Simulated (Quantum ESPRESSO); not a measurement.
Geometry relaxation of TaRu (part 1 of 2)

The run: geometry relaxation of TaRu (Cmmm, 2 atoms in the cell). Method and program: Kohn-Sham DFT of a periodic cell, PBEsol, GBRV 1.5 PBEsol, no spin polarisation (Quantum ESPRESSO 7.5).

The structure derives from a Materials Project entry.

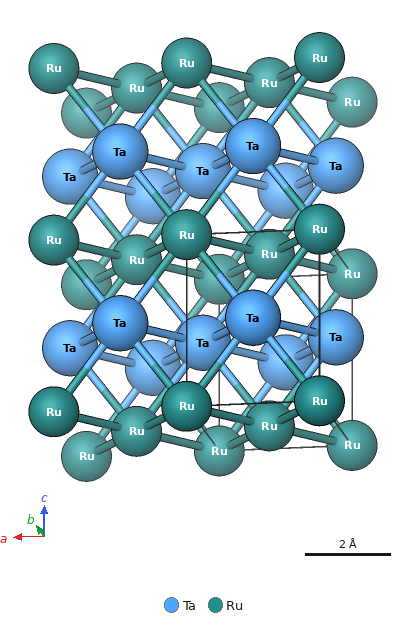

Figure 1. The input geometry (ball-and-stick view of the cell 2 times as large as that of the calculation, set on its symmetry axes, repeated 2 × 1 × 2, seen at an oblique angle). An atom can appear more than once, as a periodic image.

### The input
```
&CONTROL
  calculation = 'relax'
  prefix = 'pwscf'
  outdir = './tmp'
  pseudo_dir = './pseudo'
  tprnfor = .true.
  tstress = .true.
  disk_io = 'low'
  nstep = 40
  forc_conv_thr = 0.0004
  etot_conv_thr = 1d-05
/
&SYSTEM
  ibrav = 0
  A = 2.75225002
  nat = 2
  ntyp = 2
  ecutwfc = 56
  ecutrho = 448
  nbnd = 22
  occupations = 'smearing'
  smearing = 'fd'
  degauss = 0.00367493
/
&ELECTRONS
  conv_thr = 4d-10
  electron_maxstep = 120
  mixing_beta = 0.5
/
&IONS
  ion_dynamics = 'bfgs'
/
ATOMIC_SPECIES
Ta   180.9479 ta_pbesol_v1.uspp.F.UPF
Ru   101.0700 ru_pbesol_v1.2.uspp.F.UPF
CELL_PARAMETERS alat
   0.5769668847   -0.8167675406    0.0000000000
   0.5769668847    0.8167675406    0.0000000000
   0.0000000000    0.0000000000    1.5123709582
ATOMIC_POSITIONS alat
Ta     0.5769668847    0.0000000000    0.7561854791
Ru     0.0000000000    0.0000000000    0.0000000000
K_POINTS automatic
7 7 5 0 0 0
```

Run on 2 threads of Intel Xeon (Granite Rapids), 128 GiB of memory available, shared host.

Launched with:
```bash
OMP_NUM_THREADS=1 mpirun -n 2 pw.x -nk 2 -in pw.in > pw.out
```

### The program's output
```
This program is part of the open-source Quantum ESPRESSO suite
     for quantum simulation of materials; please cite
         "P. Giannozzi et al., J. Phys.:Condens. Matter 21 395502 (2009);
         "P. Giannozzi et al., J. Phys.:Condens. Matter 29 465901 (2017);
         "P. Giannozzi et al., J. Chem. Phys. 152 154105 (2020);
          URL
     in publications or presentations arising from this work. More details at

     Message from routine setup:
     using ibrav=0 with symmetry is DISCOURAGED, use correct ibrav instead

     K-points division:     npool     =       2
     Subspace diagonalization in iterative solution of the eigenvalue problem:
     a serial algorithm will be used

     G-vector sticks info
     --------------------
     sticks:   dense  smooth     PW     G-vecs:    dense   smooth      PW
     Sum         917     459    139                32161    11415    2031

     Using Slab Decomposition

     bravais-lattice index     =            0
     lattice parameter (alat)  =       5.2010  a.u.
     unit-cell volume          =     200.5386 (a.u.)^3
     number of atoms/cell      =            2
     number of atomic types    =            2
     number of electrons       =        29.00
     number of Kohn-Sham states=           22
     kinetic-energy cutoff     =      56.0000  Ry
     charge density cutoff     =     448.0000  Ry
     scf convergence threshold =      4.0E-10
     mixing beta               =       0.5000
     number of iterations used =            8  plain     mixing
     energy convergence thresh.=      1.0E-05
     force convergence thresh. =      4.0E-04
     Exchange-correlation= SLA  PW   PSX  PSC
                           (   1   4  10   8   0   0   0)
     nstep                     =           40

     celldm(1)=   5.200999  celldm(2)=   0.000000  celldm(3)=   0.000000
     celldm(4)=   0.000000  celldm(5)=   0.000000  celldm(6)=   0.000000

     crystal axes: (cart. coord. in units of alat)
               a(1) = (   0.576967  -0.816768   0.000000 )
               a(2) = (   0.576967   0.816768   0.000000 )
               a(3) = (   0.000000   0.000000   1.512371 )

     reciprocal axes: (cart. coord. in units 2 pi/alat)
               b(1) = (  0.866601 -0.612169  0.000000 )
               b(2) = (  0.866601  0.612169 -0.000000 )
               b(3) = ( -0.000000  0.000000  0.661213 )

     PseudoPot. # 1 for Ta read from file:
     ta_pbesol_v1.uspp.F.UPF
     Pseudo is Ultrasoft + core correction, Zval = 13.0
     Generated by new atomic code, or converted to UPF format
     Using radial grid of  921 points,  7 beta functions with:
                l(1) =   0
                l(2) =   0
                l(3) =   1
                l(4) =   1
                l(5) =   2
                l(6) =   2
                l(7) =   3
     Q(r) pseudized with  6 coefficients,  rinner =    1.300   1.300   1.300
                                                       1.300   1.300   1.300
                                                       1.300

     PseudoPot. # 2 for Ru read from file:
     ru_pbesol_v1.2.uspp.F.UPF
     Pseudo is Ultrasoft + core correction, Zval = 16.0
     Generated by new atomic code, or converted to UPF format
     Using radial grid of  967 points,  6 beta functions with:
                l(1) =   0
                l(2) =   0
                l(3) =   1
                l(4) =   1
                l(5) =   2
                l(6) =   2
     Q(r) pseudized with  8 coefficients,  rinner =    1.300   1.300   1.300
                                                       1.300   1.300

     atomic species   valence    mass     pseudopotential
     Ta               13.00   180.94790     Ta( 1.00)
     Ru               16.00   101.07000     Ru( 1.00)

      8 Sym. Ops., with inversion, found

   Cartesian axes

     site n.     atom                  positions (alat units)
         1        Ta     tau(   1) = (   0.5769669   0.0000000   0.7561855  )
         2        Ru     tau(   2) = (   0.0000000   0.0000000   0.0000000  )

     number of k points=    48  Fermi-Dirac smearing, width (Ry)=  0.0037
                       cart. coord. in units 2pi/alat
        k(    1) = (   0.0000000   0.0000000   0.0000000), wk =   0.0081633
        k(    2) = (   0.0000000   0.0000000   0.1322427), wk =   0.0163265
        k(    3) = (   0.0000000   0.0000000   0.2644854), wk =   0.0163265
        k(    4) = (   0.1238001   0.0874528   0.0000000), wk =   0.0326531
        k(    5) = (   0.1238001   0.0874528   0.1322427), wk =   0.0653061
        k(    6) = (   0.1238001   0.0874528   0.2644854), wk =   0.0653061
        k(    7) = (   0.2476002   0.1749055   0.0000000), wk =   0.0326531
        k(    8) = (   0.2476002   0.1749055   0.1322427), wk =   0.0653061
        k(    9) = (   0.2476002   0.1749055   0.2644854), wk =   0.0653061
        k(   10) = (   0.3714004   0.2623583   0.0000000), wk =   0.0326531
        k(   11) = (   0.3714004   0.2623583   0.1322427), wk =   0.0653061
        k(   12) = (   0.3714004   0.2623583   0.2644854), wk =   0.0653061
        k(   13) = (   0.2476002  -0.0000000   0.0000000), wk =   0.0163265
        k(   14) = (   0.2476002  -0.0000000   0.1322427), wk =   0.0326531
        k(   15) = (   0.2476002  -0.0000000   0.2644854), wk =   0.0326531
        k(   16) = (   0.3714004   0.0874528   0.0000000), wk =   0.0326531
        k(   17) = (   0.3714004   0.0874528   0.1322427), wk =   0.0653061
        k(   18) = (   0.3714004   0.0874528   0.2644854), wk =   0.0653061
        k(   19) = (   0.4952005   0.1749055   0.0000000), wk =   0.0326531
        k(   20) = (   0.4952005   0.1749055   0.1322427), wk =   0.0653061
        k(   21) = (   0.4952005   0.1749055   0.2644854), wk =   0.0653061
        k(   22) = (  -0.2476002  -0.3498110   0.0000000), wk =   0.0326531
        k(   23) = (  -0.2476002  -0.3498110   0.1322427), wk =   0.0653061
        k(   24) = (  -0.2476002  -0.3498110   0.2644854), wk =   0.0653061
        k(   25) = (  -0.1238001  -0.2623583   0.0000000), wk =   0.0326531
        k(   26) = (  -0.1238001  -0.2623583   0.1322427), wk =   0.0653061
        k(   27) = (  -0.1238001  -0.2623583   0.2644854), wk =   0.0653061
        k(   28) = (  -0.0000000  -0.1749055   0.0000000), wk =   0.0163265
        k(   29) = (  -0.0000000  -0.1749055   0.1322427), wk =   0.0326531
        k(   30) = (  -0.0000000  -0.1749055   0.2644854), wk =   0.0326531
        k(   31) = (   0.4952005  -0.0000000   0.0000000), wk =   0.0163265
        k(   32) = (   0.4952005  -0.0000000   0.1322427), wk =   0.0326531
        k(   33) = (   0.4952005  -0.0000000   0.2644854), wk =   0.0326531
        k(   34) = (   0.6190006   0.0874528   0.0000000), wk =   0.0326531
        k(   35) = (   0.6190006   0.0874528   0.1322427), wk =   0.0653061
        k(   36) = (   0.6190006   0.0874528   0.2644854), wk =   0.0653061
        k(   37) = (  -0.1238001  -0.4372638   0.0000000), wk =   0.0326531
        k(   38) = (  -0.1238001  -0.4372638   0.1322427), wk =   0.0653061
        k(   39) = (  -0.1238001  -0.4372638   0.2644854), wk =   0.0653061
        k(   40) = (   0.0000000  -0.3498110   0.0000000), wk =   0.0163265
        k(   41) = (   0.0000000  -0.3498110   0.1322427), wk =   0.0326531
        k(   42) = (   0.0000000  -0.3498110   0.2644854), wk =   0.0326531
        k(   43) = (   0.7428007  -0.0000000   0.0000000), wk =   0.0163265
        k(   44) = (   0.7428007  -0.0000000   0.1322427), wk =   0.0326531
        k(   45) = (   0.7428007  -0.0000000   0.2644854), wk =   0.0326531
        k(   46) = (  -0.0000000  -0.5247165   0.0000000), wk =   0.0163265
        k(   47) = (  -0.0000000  -0.5247165   0.1322427), wk =   0.0326531
        k(   48) = (  -0.0000000  -0.5247165   0.2644854), wk =   0.0326531

     Dense  grid:    32161 G-vectors     FFT dimensions: (  36,  36,  54)

     Smooth grid:    11415 G-vectors     FFT dimensions: (  25,  25,  40)

     Initial potential from superposition of free atoms

     starting charge      27.9990, renormalised to      29.0000

     negative rho (up, down):  1.690E-01 0.000E+00
     Starting wfcs are   26 randomized atomic wfcs

     Self-consistent Calculation

     iteration #  1     ecut=    56.00 Ry     beta= 0.50
     Davidson diagonalization with overlap
     ethr =  1.00E-02,  avg # of iterations =  3.4

     negative rho (up, down):  1.694E-01 0.000E+00

     total energy              =    -335.80927233 Ry
     estimated scf accuracy    <       0.75003743 Ry

     iteration #  2     ecut=    56.00 Ry     beta= 0.50
     Davidson diagonalization with overlap
     ethr =  2.59E-03,  avg # of iterations =  2.0

     negative rho (up, down):  1.687E-01 0.000E+00

     total energy              =    -335.65984743 Ry
     estimated scf accuracy    <       1.95340429 Ry

     iteration #  3     ecut=    56.00 Ry     beta= 0.50
     Davidson diagonalization with overlap
     ethr =  2.59E-03,  avg # of iterations =  1.9

     negative rho (up, down):  1.701E-01 0.000E+00

     total energy              =    -335.96766319 Ry
     estimated scf accuracy    <       0.46674441 Ry

     iteration #  4     ecut=    56.00 Ry     beta= 0.50
     Davidson diagonalization with overlap
     ethr =  1.61E-03,  avg # of iterations =  1.0

     negative rho (up, down):  1.707E-01 0.000E+00

     total energy              =    -336.01197541 Ry
     estimated scf accuracy    <       0.00148431 Ry

     iteration #  5     ecut=    56.00 Ry     beta= 0.50
     Davidson diagonalization with overlap
     ethr =  5.12E-06,  avg # of iterations =  5.4

     negative rho (up, down):  1.708E-01 0.000E+00

     total energy              =    -336.01229261 Ry
     estimated scf accuracy    <       0.00015363 Ry

     iteration #  6     ecut=    56.00 Ry     beta= 0.50
     Davidson diagonalization with overlap
     ethr =  5.30E-07,  avg # of iterations =  2.0

     negative rho (up, down):  1.709E-01 0.000E+00

     total energy              =    -336.01231844 Ry
     estimated scf accuracy    <       0.00003095 Ry

     iteration #  7     ecut=    56.00 Ry     beta= 0.50
     Davidson diagonalization with overlap
     ethr =  1.07E-07,  avg # of iterations =  1.0

     negative rho (up, down):  1.709E-01 0.000E+00

     total energy              =    -336.01232041 Ry
     estimated scf accuracy    <       0.00000066 Ry

     iteration #  8     ecut=    56.00 Ry     beta= 0.50
     Davidson diagonalization with overlap
     ethr =  2.29E-09,  avg # of iterations =  3.4

     negative rho (up, down):  1.708E-01 0.000E+00

     total energy              =    -336.01232063 Ry
     estimated scf accuracy    <       0.00000012 Ry

     iteration #  9     ecut=    56.00 Ry     beta= 0.50
     Davidson diagonalization with overlap
     ethr =  4.08E-10,  avg # of iterations =  2.0

     negative rho (up, down):  1.708E-01 0.000E+00

     total energy              =    -336.01232064 Ry
     estimated scf accuracy    <          8.9E-09 Ry

     iteration # 10     ecut=    56.00 Ry     beta= 0.50
     Davidson diagonalization with overlap
     ethr =  3.07E-11,  avg # of iterations =  1.9

     negative rho (up, down):  1.708E-01 0.000E+00

     total energy              =    -336.01232064 Ry
     estimated scf accuracy    <          1.0E-09 Ry

     iteration # 11     ecut=    56.00 Ry     beta= 0.50
     Davidson diagonalization with overlap
     ethr =  3.46E-12,  avg # of iterations =  1.4

     negative rho (up, down):  1.708E-01 0.000E+00

     End of self-consistent calculation

          k = 0.0000 0.0000 0.0000 (  1431 PWs)   bands (ev):

   -50.2204 -45.1583 -20.3595 -20.1034 -19.8701 -11.7702 -11.1847 -10.9543
    13.9133  16.5257  18.4949  19.9070  20.8057  21.9109  22.2839  23.3078
    24.8270  26.2959  26.8036  28.9957  34.2315  35.7716

          k = 0.0000 0.0000 0.1322 (  1413 PWs)   bands (ev):

   -50.2197 -45.1598 -20.3442 -20.1018 -19.8701 -11.8094 -11.1918 -10.9541
    14.4218  16.7260  18.6540  20.3319  20.9309  21.6149  22.2318  22.3344
    24.1124  25.9848  26.6168  27.7321  34.9914  36.7241

          k = 0.0000 0.0000 0.2645 (  1434 PWs)   bands (ev):

   -50.2184 -45.1623 -20.3192 -20.0991 -19.8700 -11.8727 -11.2034 -10.9536
    15.6313  16.9260  18.9894  20.5756  21.0700  21.3027  21.5578  22.1499
    22.6329  25.5337  25.7326  26.3482  36.6960  38.5730

          k = 0.1238 0.0875 0.0000 (  1410 PWs)   bands (ev):

   -50.2106 -45.1412 -20.3414 -20.1527 -19.9137 -11.7599 -11.3628 -11.0390
    14.6140  17.0755  18.6491  19.8614  20.7829  21.7280  22.0912  23.4368
    23.6496  26.1349  26.9065  30.2902  34.5085  35.5988

          k = 0.1238 0.0875 0.1322 (  1411 PWs)   bands (ev):

   -50.2099 -45.1424 -20.3310 -20.1529 -19.9136 -11.7887 -11.3619 -11.0395
    15.0598  17.2785  18.7602  20.0269  20.7774  21.4689  21.9744  22.5290
    23.8383  25.8308  26.6211  28.9153  35.4642  36.8510

          k = 0.1238 0.0875 0.2645 (  1408 PWs)   bands (ev):

   -50.2089 -45.1443 -20.3132 -20.1542 -19.9134 -11.8325 -11.3630 -11.0404
    16.1835  17.4393  19.0378  20.0183  20.2444  20.8351  21.7231  22.4467
    23.8451  25.5240  26.4286  26.5688  37.2407  38.5852

          k = 0.2476 0.1749 0.0000 (  1427 PWs)   bands (ev):

   -50.1884 -45.1026 -20.3083 -20.3006 -19.9635 -11.8695 -11.7367 -11.0935
    16.3034  18.0951  19.0376  19.5462  20.4433  20.8861  22.2708  22.5082
    24.6877  26.3738  26.5278  32.4740  33.1174  35.1861

          k = 0.2476 0.1749 0.1322 (  1424 PWs)   bands (ev):

   -50.1880 -45.1031 -20.3194 -20.2943 -19.9636 -11.8634 -11.7338 -11.0915
    16.3776  18.0196  19.0082  19.7525  20.0470  21.4346  22.0188  22.6396
    24.6814  26.0605  26.6880  30.8015  33.7328  37.0418

          k = 0.2476 0.1749 0.2645 (  1416 PWs)   bands (ev):

   -50.1875 -45.1039 -20.3238 -20.2977 -19.9638 -11.8433 -11.7389 -11.0888
    16.7442  17.5552  19.0729  19.6689  20.2461  21.1185  22.0708  23.0614
    25.3225  26.2771  26.5443  27.9208  35.8775  36.7076
```

Time and hardware: the PBEsol relaxation behind this (2 atoms in its input) needed 12 s (wall time) on 2 MPI ranks of Intel Xeon 6975P-C (Granite Rapids). The machine was shared with other jobs, which can slow a run.
